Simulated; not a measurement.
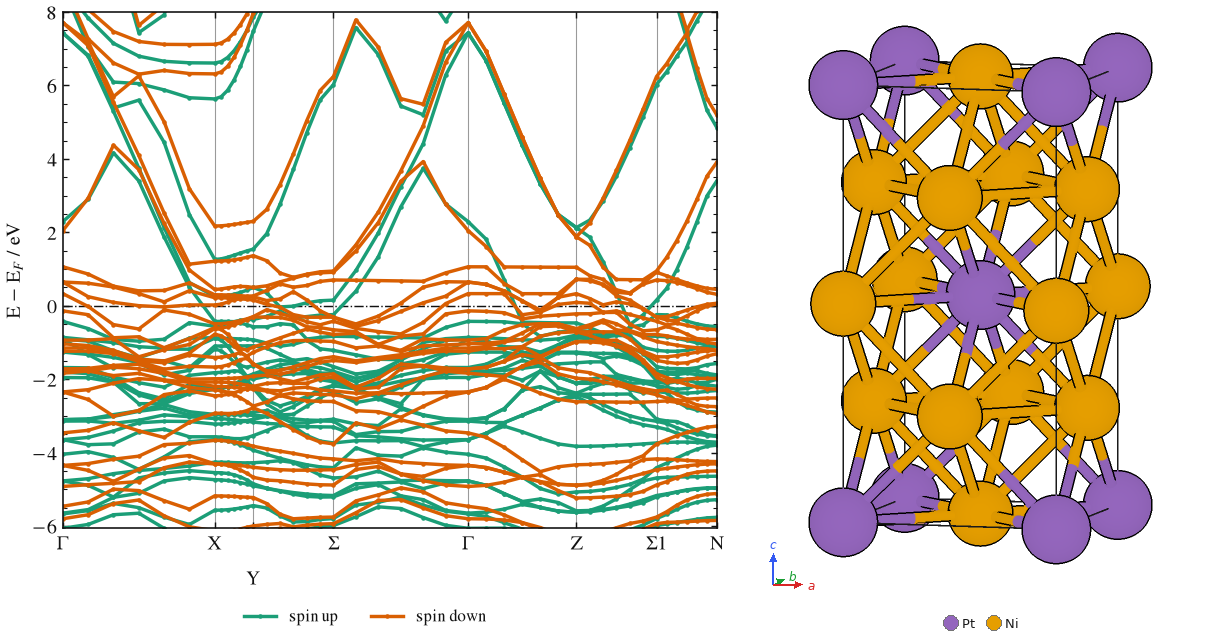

Band structure, beside the structure. Energies are counted from the Fermi level. The path runs straight from each named point to the next. The path has few k points, so lines between them are rough.

Input of the run:

```yaml
crystal:
  lattice:
    - [-1.81486819, 1.81486819, 3.6033856]
    - [1.81486819, -1.81486819, 3.6033856]
    - [1.81486819, 1.81486819, -3.6033856]
  atoms:
    - { symbol: Pt, position: [0.0, 0.0, 0.0] }
    - { symbol: Ni, position: [0.5, 0.5, 0.0], spin: 1.0 }
    - { symbol: Ni, position: [0.25, 0.75, 0.5], spin: 1.0 }
    - { symbol: Ni, position: [0.75, 0.25, 0.5], spin: 1.0 }
kpoints:
  mp_grid: { grid: [10, 10, 10] }
  band_path:
    path:
      - [0.0, 0.0, 0.0]
      - [0.5, -0.5, 0.0]
      - [0.5, -0.5, 0.1268348806]
      - [0.3134174403, -0.3134174403, 0.3134174403]
      - [0.0, 0.0, 0.0]
      - [0.5, 0.5, -0.5]
      - [0.6865825597, 0.3134174403, -0.3134174403]
      - [0.5, 0.0, 0.0]
    npoints: 6
scf:
  occupations: { method: fermi_dirac, width: 0.05 }
hamiltonian:
  xc: r2scan
  pseudopotentials: { kind: all_electron, lapw: { basis_error: 0.002 } }
magnetization:
  spin_polarized: true
output:
  forces: true
  stress: true
  eigenvalues: true
```

System: PtNi₃, space group I4/mmm (No. 139), 4 atoms in the primitive cell.

Level of theory: r2SCAN, all-electron LAPW, collinear spin, ferromagnetic start, no spin-orbit coupling, 10×10×10 k mesh, Fermi-Dirac smearing of 0.05 eV.

### Metal, semiconductor or insulator?

A metal: bands cross the Fermi level along this path.

The run ends ferromagnetic, with 2.84 μB a cell. Spin-orbit coupling is left out, which matters for Pt. The magnetic state is the one that this start led to; another may lie lower. The k mesh is thin for a metal, so its Fermi level is uncertain. The cell comes from a database of computed structures, and whether it is the stable form of this composition wasn't checked. Bands are joined in order of energy, so crossings between the computed points show as kinks or gaps. In reduced coordinates of the cell that was run, X is (0.5, −0.5, 0), Y is (0.5, −0.5, 0.127), Σ is (0.313, −0.313, 0.313), Z is (0.5, 0.5, −0.5), Σ1 is (0.687, 0.313, −0.313) and N is (0.5, 0, 0).

Cost: the r2SCAN band structure behind this (4 atoms in its input) took 1.7 min of wall time on 4 threads of Arm Neoverse V2, with a peak memory of 1.8 GiB. The command was `dft run input.yaml --threads 4 --pin off --max-ram 12288MiB --backend cpu --events-out ev --progress --plain --runs-dir out`. The host was shared, so the time is rough. The program was a development build.
